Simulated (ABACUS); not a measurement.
**A series of single points on BN**

System: BN (P1, 2 atoms in the cell).
Method: Kohn-Sham DFT of a periodic cell, PBE, PseudoDojo NC SR 0.4.1 PBE standard, no spin polarisation (ABACUS 3.10.1).

The 7 runs differ only in the geometry, by an even scaling of the cell at fixed fractional positions. The structure derives from a Materials Project entry.

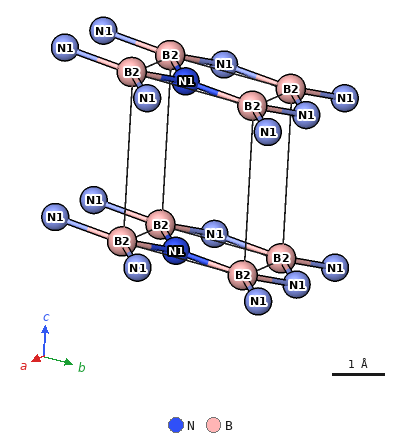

Figure 1. The structure of run 4 (ball-and-stick view of the cell of the calculation, seen slightly off an axis; neighbours outside the cell are drawn fainter; atoms are numbered from 1 in the order of the input).

**Input of run 4**
```
INPUT_PARAMETERS
suffix              BN
calculation         scf
basis_type          pw
pseudo_dir          ./
symmetry            1
dft_functional      pbe
ecutwfc             84
pseudo_rcut         10
nspin               1
nbands              8
ks_solver           dav
smearing_method     fd
smearing_sigma      0.00367493
scf_thr             1e-08
scf_nmax            100
mixing_type         broyden
mixing_beta         0.7
cal_force           1
cal_stress          1
kpar                4
```

**File STRU of run 4**
```
ATOMIC_SPECIES
N 14.0070 N.upf
B 10.8100 B.upf

LATTICE_CONSTANT
1.8897261246

LATTICE_VECTORS
2.5080409239 0.0000000000 0.0000000000
-1.2467107647 2.1762310413 0.0000000000
-0.6306650796 -1.0881155206 3.0225400000

ATOMIC_POSITIONS
Direct

N
0.0
1
0.6685060000 0.3323850000 0.9849990000 1 1 1

B
0.0
1
0.9796430000 0.9834990000 0.0018060000 1 1 1
```

**File KPT of run 4**
```
K_POINTS
0
Gamma
13 13 9 0 0 0
```

Command:
```bash
OMP_NUM_THREADS=1 mpirun -np 4 abacus > log
```

Lattice vectors (Å) and fractional positions of run 4:
```
   2.508041    0.000000    0.000000
  -1.246711    2.176231    0.000000
  -0.630665   -1.088116    3.022540
N   0.668506  0.332385  0.984999
B   0.979643  0.983499  0.001806
```

Run 2 differs from it as follows:
```diff
-2.5080409239 0.0000000000 0.0000000000
--1.2467107647 2.1762310413 0.0000000000
--0.6306650796 -1.0881155206 3.0225400000
+2.4741443238 0.0000000000 0.0000000000
+-1.2298612564 2.1468189082 0.0000000000
+-0.6221415337 -1.0734094541 2.9816898573
```

**Results, with one run withheld**

| run | volume per atom (Å³) | free energy per atom, from the lowest run given (meV) | pressure (GPa) | gap on the mesh (eV) |
| --- | --- | --- | --- | --- |
| 1 | 7.754 | 44.18 | 23.48 | 2.84 |
| 2 | 7.919 | ? | ? | ? |
| 3 | 8.084 | 9.73 | 10.36 | 2.86 |
| 4 | 8.249 | 2.05 | 4.64 | 2.87 |
| 5 | 8.414 | 0.00 | −0.59 | 2.88 |
| 6 | 8.579 | 3.09 | −5.36 | 2.88 |
| 7 | 8.744 | 10.88 | −9.72 | 2.89 |

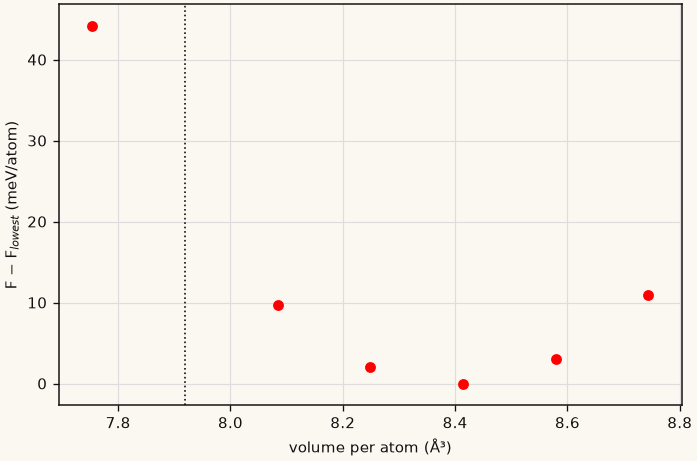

Figure 2. Free energy per atom of the runs given; the dotted line marks run 2.

Fit the runs given and predict run 2.

A cubic polynomial in V^(−2/3) (the Birch–Murnaghan form), fitted to the 6 runs given, misses them by under 0.01 meV per atom. With x = V^(−2/3) − 0.24407 Å⁻², it reads F = 0.96737 + 1015.5 x + 2.5673e+05 x² − 2.1207e+05 x³ (meV per atom). At run 2 it gives 23.58 meV per atom, and the run itself gives 23.58. The slope of the fit gives a pressure −dF/dV of 16.63 GPa there, and the run prints 16.62 GPa. The fit has its minimum at 8.395 Å³ per atom, where V d²F/dV² gives 257 GPa. Cell shape and fractional positions are held, so this is the stiffness under even scaling; the relaxed bulk modulus wasn't computed and can be far lower in a crystal of layers, chains or molecules like this one. The gap on the mesh goes, without turning, from 2.84 eV in run 1 to 2.89 eV in run 7; run 2 has 2.85 eV. These are gaps of this functional on this mesh, which can miss the band edges; they aren't the measured gap.

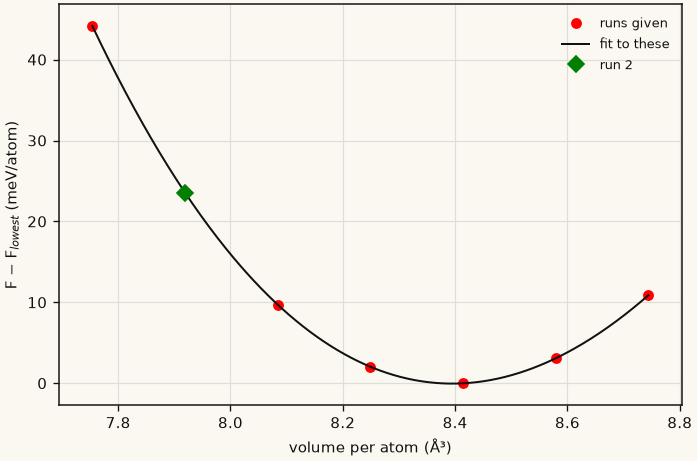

Figure 3. The fit and the withheld run.

**Some lines of the output (run 2)**
```
[...]
                             Volume (A^3) = 15.8373
 E_Fermi        0.3925868772         5.3414184896
 E_Fermi        0.6136414216         8.3490198629
 E_Fermi        0.6043792028         8.2230009113
 E_Fermi        0.6212023405         8.4518914415
 E_Fermi        0.6218962526         8.4613325997
 E_Fermi        0.6222054424         8.4655393429
 E_Fermi        0.6221982127         8.4654409775
 E_KS(sigma->0) -26.7994905003       -364.6257743008
 E_Fermi        0.6222107983         8.4656122140
 final etot is -364.6257743 eV
 EFERMI = 8.465612214 eV
 TOTAL-PRESSURE: 166.181838 KBAR
 !FINAL_ETOT_IS -364.6257743008166585 eV
```

Cost: 7 timed runs behind this (PBE equation of state; inputs of 2 atoms) took 30 to 39 s of wall time each (median 33 s), on 4 MPI ranks of Intel Xeon 6975P-C (Granite Rapids). The hosts were shared with other jobs, which can slow a run.
